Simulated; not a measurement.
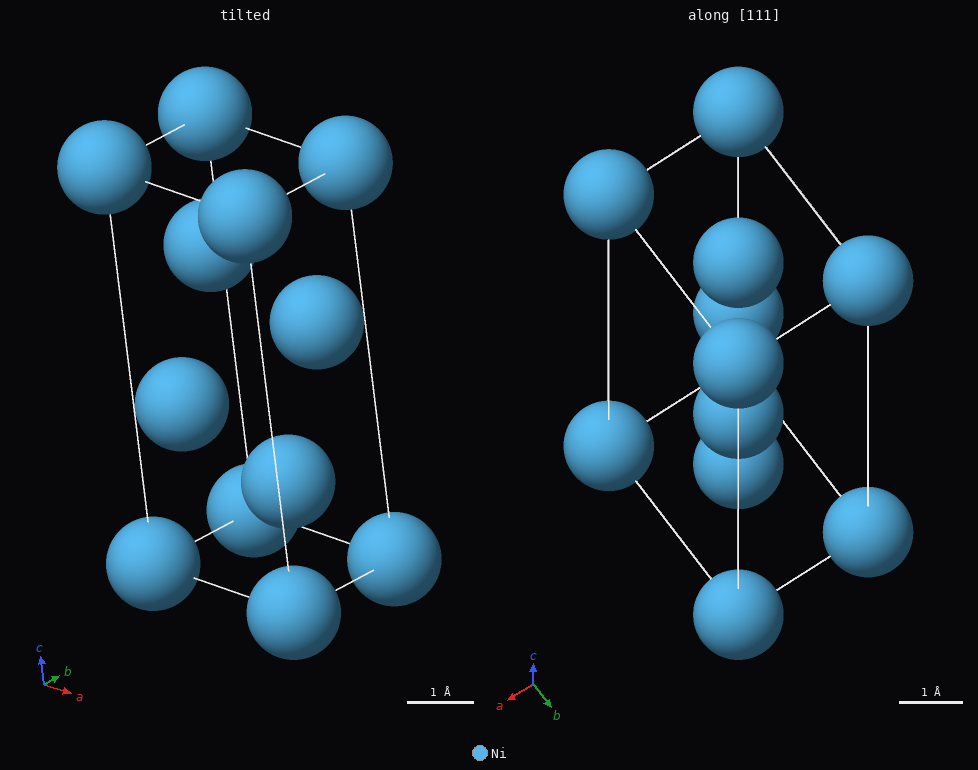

The crystal in a spheres-only representation, seen slightly off an axis and along [111]. Thin lines show the unit cell, with boundary atoms drawn in all their periodic places. Cell: a = 2.487 Å, b = 3.503 Å, c = 6.898 Å, α = 104.26°, β = 99.77°, γ = 92.38°.

Describe the arrangement of the atoms.

The element is nickel. Strictly the space group is C2/m (No. 12, within 0.01 Å). It is a distorted form of a face-centred cubic structure, space group Fm-3m (No. 225) within 0.45 Å: face-centred cubic (Cu type). The cell holds five atoms. The neighbours of Ni are twelve Ni in a cuboctahedral arrangement at about 2.5 to 2.6 Å.

Its origin is a structure as deposited in the Crystallography Open Database. The cell was then strained or its atoms displaced on purpose. It was run through an electronic-structure code as a DFT input.

At this level of theory the run's own cell isn't at rest (stretched, at -8 GPa), so its distances can differ from those at equilibrium, the more so the softer the solid.

Time and hardware: the PBE single point behind this (5 atoms in its input) needed 19 s of wall time on 8 threads of Intel Xeon 6975P-C (Granite Rapids), with a peak memory of 2 GiB. The host was shared, so the time is rough. The program was a development build.
